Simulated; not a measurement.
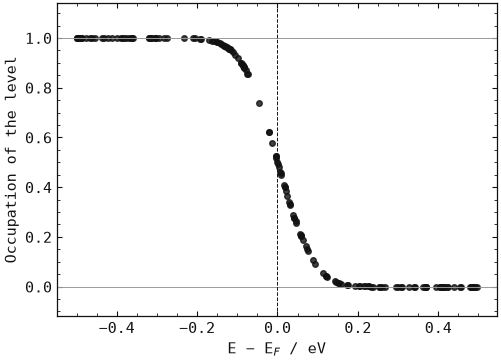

Occupations of the one-electron levels of the k mesh against their energy, from a run on HoMg, space group Pm-3m (No. 221), 2 atoms in the cell, with the program.

Name the smearing function and its width.

Gaussian smearing with a width of 0.1 eV. The occupations stay between 0 and 1 and die off fast, as an error function; the slope at the Fermi level is 1/(√π × width).

Timing: the run behind this (2 atoms in its input) needed 23 s of wall time on one thread (processor not recorded). The program was a development build.
